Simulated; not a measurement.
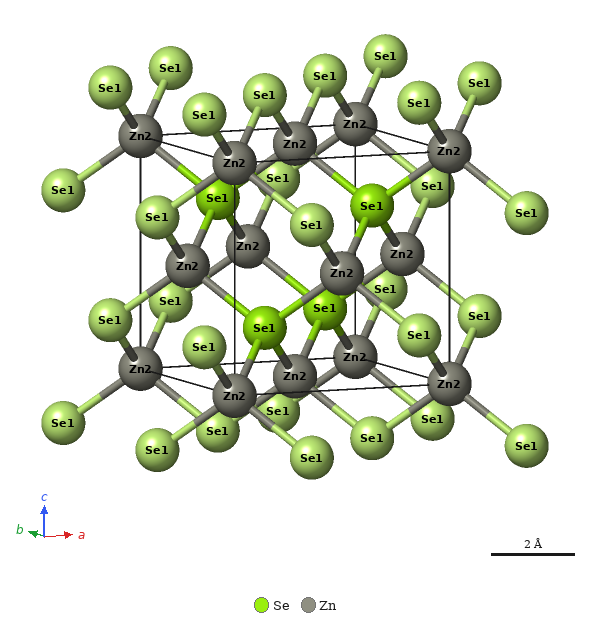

**Figure 1.** The structure as given in the input (ball-and-stick view of the cell 4 times as large as that of the calculation, set on its symmetry axes, seen slightly off an axis; neighbours outside the cell are drawn fainter; atoms are numbered from 1 in the order of the input). Near neighbours in the crystal (not all of them lie inside the picture): Se has 4 Zn at 2.45 Å; Zn has 4 Se at 2.45 Å.

## ZnSe: a failed or faulty run and its cure

System: ZnSe (F-43m, 2 atoms in the cell).
Method of the first run: Kohn-Sham DFT of a periodic cell, BLYP, JTH PAW (unnamed code).

The structure derives from an entry of the Crystallography Open Database. The run did not end well. Text and figures count atoms from 1; the logs count them from 0 in places.

**Input, the first run**
```yaml
crystal:
  lattice:
    - [0.0, 2.8338, 2.8338]
    - [2.8338, 0.0, 2.8338]
    - [2.8338, 2.8338, 0.0]
  atoms:
    - { symbol: Se, position: [0.75, 0.75, 0.75], spin: 0.5 }
    - { symbol: Zn, position: [0.0, 0.0, 0.0] }
hamiltonian:
  xc: blyp
  pseudopotentials: { kind: paw, source: jth }
magnetization:
  spin_polarized: true
kpoints:
  mp_grid: { grid: [8, 8, 8] }
scf:
  occupations: { method: fermi_dirac, width: 0.1 }
  n_extra_bands: 14
output:
  eigenvalues: true
  wannier:
    kmesh: [6, 6, 6]
    projections: [{ site: 0, l: p }]
    minimise: true
    write_xyz: true
    disentanglement: { window: [-3.1, 18.4], frozen_window: [-1.6, 6.7] }
```

Command:
```bash
dft run input.yaml --threads 1 --pin off --max-ram 2560MiB --backend cpu --events-out ev --progress --plain --runs-dir out
```

Hardware: 1 thread of Arm Neoverse V2, 24 GiB of memory available, shared host.

**Output, shortened to warnings, some set-up lines, iterations and results (the first run)**
```
Warning: [file] the checks of this Se dataset prove no rule for summing its radial tables, as where they were carried onto another mesh than they were made on, and Gregory's rule is taken, under which a leading mesh point left out moves its sums only by what lay on the interval it spanned. That does not make them correct, and they differ from Quantum ESPRESSO's on this file; a re-export a …
Warning: [file] the checks of this Zn dataset prove no rule for summing its radial tables, as where they were carried onto another mesh than they were made on, and Gregory's rule is taken, under which a leading mesh point left out moves its sums only by what lay on the interval it spanned. That does not make them correct, and they differ from Quantum ESPRESSO's on this file; a re-export a …
WARN: the starting moments were not kept: the SCF closed with an absolute magnetisation of 1.2e-6 μB, where they sum to 0.5 μB in size (1 site). That is at most 0.1 of that sum. Measured as dr2_m measures the in/out step, that magnetisation stands 1.8e-13 eV from none, at or under the dr2_threshold of 1.0e-7 eV: it is no larger than a step whose dr2_m would equal this threshold. The system may …
WARN: eigensolver did not converge in 17 slots of this pass, the one above among them; of largest residual over every band (σ=↑ k=16): 1 band(s) unlocked (lowest unlocked band 22, counted from 0; max residual 7.49e-4 eV among the unlocked bands, 7.49e-4 eV over every band); of lowest unlocked band (σ=↑ k=3): band 21
WARN: one of the run's output files is refused, and neither it nor the files that depend on it are written in full: [file] frozen window holds 8 > num_wann = 3 bands at ik = 0 (ik counts from 0, the k-points of the .win, .mmn and .eig files from 1)
Basis set: ecut = 1080 eV, 3695 PW (Γ), exchange–correlation on 108×108×108 points (8 copies of the dense FFT grid, shifted against one another)
Symmetry: 24 space group operations
k-points: 29 of 512 (time reversal used)
Initial density: superposition of atomic densities (chi_scale 0.1, normalization cell, long waves kept (reshape's long-wave potential 0.00 eV rms))
[...]
SCF iter   1: F=—  HF=-5915.362775 eV  |F-HF|=—  |Δ(HF+E_count)|=         —  Δρ=1.66e-2 (↑1.19e-2 ↓1.66e-2)  dr2=2.37e-1  dr2_m=3.35e-2  M=0.000 μB ∫|m|=0.065 μB  β_m=0.30  …
SCF iter   2: F=—  HF=-5915.337310 eV  |F-HF|=—  |Δ(HF+E_count)|=   2.55e-2  Δρ=1.06e-2 (↑8.21e-3 ↓1.06e-2)  dr2=7.89e-2  dr2_m=1.74e-2  M=0.000 μB ∫|m|=0.049 μB  β_m=0.30  …
SCF iter   3: F=—  HF=-5915.336316 eV  |F-HF|=—  |Δ(HF+E_count)|=   9.93e-4  Δρ=5.58e-3 (↑5.58e-3 ↓4.94e-3)  dr2=7.54e-3  dr2_m=9.00e-3  M=0.000 μB ∫|m|=0.037 μB  β_m=0.30  …
SCF iter   4: F=—  HF=-5915.341041 eV  |F-HF|=—  |Δ(HF+E_count)|=   4.72e-3  Δρ=3.70e-3 (↑3.70e-3 ↓3.22e-3)  dr2=9.21e-4  dr2_m=4.69e-3  M=0.000 μB ∫|m|=0.028 μB  β_m=0.30  …
SCF iter   5: F=—  HF=-5915.343507 eV  |F-HF|=—  |Δ(HF+E_count)|=   2.47e-3  Δρ=2.46e-3 (↑2.46e-3 ↓2.42e-3)  dr2=5.69e-5  dr2_m=2.46e-3  M=0.000 μB ∫|m|=0.022 μB  β_m=0.30  …
SCF iter   6: F=—  HF=-5915.344786 eV  |F-HF|=—  |Δ(HF+E_count)|=   1.28e-3  Δρ=1.78e-3 (↑1.78e-3 ↓1.76e-3)  dr2=2.27e-6  dr2_m=1.30e-3  M=0.000 μB ∫|m|=0.017 μB  β_m=0.30  …
SCF iter   7: F=—  HF=-5915.345444 eV  |F-HF|=—  |Δ(HF+E_count)|=   6.59e-4  Δρ=1.29e-3 (↑1.29e-3 ↓1.28e-3)  dr2=1.58e-7  dr2_m=6.90e-4  M=0.000 μB ∫|m|=0.013 μB  β_m=0.30  …
SCF iter   8: F=—  HF=-5915.345794 eV  |F-HF|=—  |Δ(HF+E_count)|=   3.50e-4  Δρ=9.40e-4 (↑9.40e-4 ↓9.38e-4)  dr2=7.80e-8  dr2_m=3.68e-4  M=0.000 μB ∫|m|=0.010 μB  β_m=0.65  …
SCF iter   9: F=—  HF=-5915.346202 eV  |F-HF|=—  |Δ(HF+E_count)|=   4.09e-4  Δρ=4.86e-5 (↑4.86e-5 ↓4.61e-5)  dr2=4.19e-8  dr2_m=9.24e-7  M=-0.000 μB ∫|m|=0.001 μB  β_m=0.82  …
SCF iter  10: F=—  HF=-5915.346203 eV  |F-HF|=—  |Δ(HF+E_count)|=   6.99e-7  Δρ=2.14e-5 (↑1.28e-5 ↓2.14e-5)  dr2=1.78e-7  dr2_m=8.06e-8  M=-0.000 μB ∫|m|=0.000 μB  β_m=0.83  …
SCF iter  11: F=—  HF=-5915.346203 eV  |F-HF|=—  |Δ(HF+E_count)|=   1.84e-7  Δρ=1.68e-5 (↑1.68e-5 ↓1.07e-5)  dr2=2.54e-7  dr2_m=1.54e-8  M=-0.000 μB ∫|m|=0.000 μB  β_m=0.65  …
SCF iter  12: F=—  HF=-5915.346203 eV  |F-HF|=—  |Δ(HF+E_count)|=   1.33e-7  Δρ=2.24e-6 (↑1.49e-6 ↓2.24e-6)  dr2=6.42e-10  dr2_m=1.40e-9  M=0.000 μB ∫|m|=0.000 μB  β_m=0.83  …
SCF iter  13: F=-5915.346203 eV  HF=-5915.346203 eV  |F-HF|=4.91e-10  |Δ(HF+E_count)|=  8.93e-10  Δρ=4.92e-7 (↑4.60e-7 ↓4.92e-7)  dr2=6.00e-10  dr2_m=4.42e-12  M=0.000 μB …
SCF 1 converged in 13 iterations: F = -5915.346203 eV  dr2 = 6.00e-10
WARN: the starting moments were not kept: the SCF closed with an absolute magnetisation of 1.2e-6 μB, where they sum to 0.5 μB in size (1 site). That is at most 0.1 of that sum. Measured as dr2_m measures the in/out step, that magnetisation stands 1.8e-13 eV from none, at or under the dr2_threshold …
NSCF: frozen V_eff on 19 k-points
WARN: eigensolver did not converge in 17 slots of this pass, the one above among them; of largest residual over every band (σ=↑ k=16): 1 band(s) unlocked (lowest unlocked band 22, counted from 0; max residual 7.49e-4 eV among the unlocked bands, 7.49e-4 eV over every band); of lowest unlocked band …
the Wannier pass solved 19 of the 216 points of its mesh, and has the states at the others by symmetry: states obtained by the crystal's operations at points that were solved too leave a residual of 3.82e-13 eV (read by the count's bands and the next), within 6.67e-6 eV
SCF converged after 13 iterations
Magnetization: 0.0000 μB (9.0000 up, 9.0000 down)
Absolute magnetization: 0.0000 μB (∫|ρ↑−ρ↓|, with the PAW one-centre terms)
Spin contamination: 0.0000 ħ² per cell (⟨S²⟩ above its minimum at these occupations)
[...]
```

What should be changed in this input?

The run ended with an error: “[file] frozen window holds 8 > num_wann = 3 bands at ik = 0 (ik counts from 0, the k-points of the .win, .mmn and .eig files from 1)” Notes on the run: the eigensolver left some states unconverged; starting moments were lost or changed. Points of doubt noted for this run: forces on files of another functional.

A run of the same system that converges differs from this input as follows (lines with − go, lines with + come):
```diff
-  n_extra_bands: 14
+  forces: true
+  stress: true
-  wannier:
-    kmesh: [6, 6, 6]
-    projections: [{ site: 0, l: p }]
-    minimise: true
-    write_xyz: true
-    disentanglement: { window: [-3.1, 18.4], frozen_window: [-1.6, 6.7] }
```

**Output, shortened to warnings, some set-up lines, iterations and results (the second run)**
```
Warning: [file] the checks of this Se dataset prove no rule for summing its radial tables, as where they were carried onto another mesh than they were made on, and Gregory's rule is taken, under which a leading mesh point left out moves its sums only by what lay on the interval it spanned. That does not make them correct, and they differ from Quantum ESPRESSO's on this file; a re-export a …
Warning: [file] the checks of this Zn dataset prove no rule for summing its radial tables, as where they were carried onto another mesh than they were made on, and Gregory's rule is taken, under which a leading mesh point left out moves its sums only by what lay on the interval it spanned. That does not make them correct, and they differ from Quantum ESPRESSO's on this file; a re-export a …
WARN: the starting moments were not kept: the SCF closed with an absolute magnetisation of 7.8e-7 μB, where they sum to 0.5 μB in size (1 site). That is at most 0.1 of that sum. Measured as dr2_m measures the in/out step, that magnetisation stands 7.9e-14 eV from none, at or under the dr2_threshold of 1.0e-7 eV: it is no larger than a step whose dr2_m would equal this threshold. The system may …
Basis set: ecut = 1080 eV, 3695 PW (Γ), exchange–correlation on 108×108×108 points (8 copies of the dense FFT grid, shifted against one another)
Symmetry: 24 space group operations
k-points: 29 of 512 (time reversal used)
Initial density: superposition of atomic densities (chi_scale 0.1, normalization cell, long waves kept (reshape's long-wave potential 0.00 eV rms))
[...]
SCF iter   1: F=—  HF=-5915.362563 eV  |F-HF|=—  |Δ(HF+E_count)|=         —  Δρ=1.66e-2 (↑1.19e-2 ↓1.66e-2)  dr2=2.37e-1  dr2_m=3.35e-2  M=0.000 μB ∫|m|=0.065 μB  β_m=0.30  …
SCF iter   2: F=—  HF=-5915.336932 eV  |F-HF|=—  |Δ(HF+E_count)|=   2.56e-2  Δρ=1.06e-2 (↑8.23e-3 ↓1.06e-2)  dr2=7.92e-2  dr2_m=1.74e-2  M=0.000 μB ∫|m|=0.049 μB  β_m=0.30  …
SCF iter   3: F=—  HF=-5915.336271 eV  |F-HF|=—  |Δ(HF+E_count)|=   6.61e-4  Δρ=5.56e-3 (↑5.56e-3 ↓4.94e-3)  dr2=7.25e-3  dr2_m=9.00e-3  M=0.000 μB ∫|m|=0.037 μB  β_m=0.30  …
SCF iter   4: F=—  HF=-5915.341037 eV  |F-HF|=—  |Δ(HF+E_count)|=   4.77e-3  Δρ=3.68e-3 (↑3.68e-3 ↓3.19e-3)  dr2=7.29e-4  dr2_m=4.69e-3  M=0.000 μB ∫|m|=0.028 μB  β_m=0.30  …
SCF iter   5: F=—  HF=-5915.343506 eV  |F-HF|=—  |Δ(HF+E_count)|=   2.47e-3  Δρ=2.45e-3 (↑2.45e-3 ↓2.42e-3)  dr2=5.49e-5  dr2_m=2.46e-3  M=0.000 μB ∫|m|=0.022 μB  β_m=0.30  …
[... 5 lines ...]
SCF iter  11: F=—  HF=-5915.346203 eV  |F-HF|=—  |Δ(HF+E_count)|=   2.15e-7  Δρ=8.77e-6 (↑6.43e-6 ↓8.77e-6)  dr2=1.02e-7  dr2_m=1.38e-9  M=-0.000 μB ∫|m|=0.000 μB  β_m=0.73  …
SCF iter  12: F=—  HF=-5915.346203 eV  |F-HF|=—  |Δ(HF+E_count)|=   5.39e-8  Δρ=3.32e-6 (↑3.32e-6 ↓1.08e-6)  dr2=6.48e-9  dr2_m=7.79e-10  M=0.000 μB ∫|m|=0.000 μB  β_m=0.72  …
SCF iter  13: F=—  HF=-5915.346203 eV  |F-HF|=—  |Δ(HF+E_count)|=   3.41e-9  Δρ=5.28e-7 (↑5.28e-7 ↓3.90e-7)  dr2=5.15e-10  dr2_m=2.68e-11  M=0.000 μB ∫|m|=0.000 μB  β_m=0.60  …
SCF iter  14: F=-5915.346203 eV  HF=-5915.346203 eV  |F-HF|=3.64e-12  |Δ(HF+E_count)|=  1.76e-10  Δρ=6.35e-8 (↑6.35e-8 ↓5.53e-8)  dr2=3.51e-12  dr2_m=1.06e-12  M=0.000 μB …
SCF 1 converged in 14 iterations: F = -5915.346203 eV  dr2 = 3.51e-12
WARN: the starting moments were not kept: the SCF closed with an absolute magnetisation of 7.8e-7 μB, where they sum to 0.5 μB in size (1 site). That is at most 0.1 of that sum. Measured as dr2_m measures the in/out step, that magnetisation stands 7.9e-14 eV from none, at or under the dr2_threshold …
SCF converged after 14 iterations
Magnetization: 0.0000 μB (9.0000 up, 9.0000 down)
Absolute magnetization: 0.0000 μB (∫|ρ↑−ρ↓|, with the PAW one-centre terms)
Spin contamination: 0.0000 ħ² per cell (⟨S²⟩ above its minimum at these occupations)
Per-site moments (μB) at R_I (Å): [(-8.247321193613824e-8, 1.0123339005632912), (-8.141982363353619e-8, 1.0123339005632912)]
Free energy (F): -5915.346203 eV
Harris-Foulkes:  -5915.346203 eV  (|F-HF|=3.64e-12)
Internal energy: -5915.346168 eV  (E = F + TS)
E sigma→0 (E₀):  -5915.346185 eV
Entropy (-TS):   -0.000036 eV (-0.018 meV/atom)
Fermi energy:    7.176538 eV
--- Per-component energies (eV) ---
  E_band       = 12.207805
  E_kinetic    = 274.060054
  E_local      = -2010.903418  (includes V_loc(G=0)·N_el)
  E_nonlocal   = 503.419948
  E_hartree    = 605.240147
  E_xc         = -218.066864
  E_vxc        = -153.324140  (∫ρ·V_xc dr)
  E_paw        = -3873.945776  (= ΣΔE_a)
  E_vpaw       = 188.474889  (= ΣTr[D̂ρ^β])
[...]
```

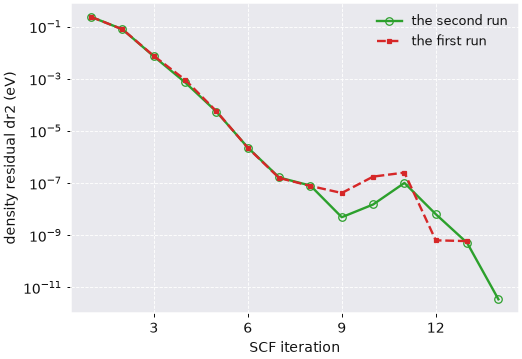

**Figure 2.** Convergence of the two runs: density residual dr2 against the SCF iteration. The second run takes 14 iterations in all, and the first run stops after 13.

**The two runs side by side**

```tsv
quantity	the first run	the second run
outcome	error	converged
free energy per atom (eV)	–	−2957.6731
gap on the mesh (eV)	–	1.25
net moment of the cell (μB)	–	0.00
absolute moment of the cell (μB)	–	0.00
pressure (GPa)	–	5.57
volume per atom (Å³)	–	22.76
largest force (eV/Å)	–	0.000
SCF iterations	–	14
irreducible k-points	–	29
plane waves at Γ	–	3695
wall time (shared host)	39 s	21 s
```

Notes on the second run: Notes on the run: starting moments were lost or changed. Points of doubt noted for this run: forces on files of another functional. The cell is under a pressure of 5.6 GPa at this level, so it is not at its volume of zero pressure.
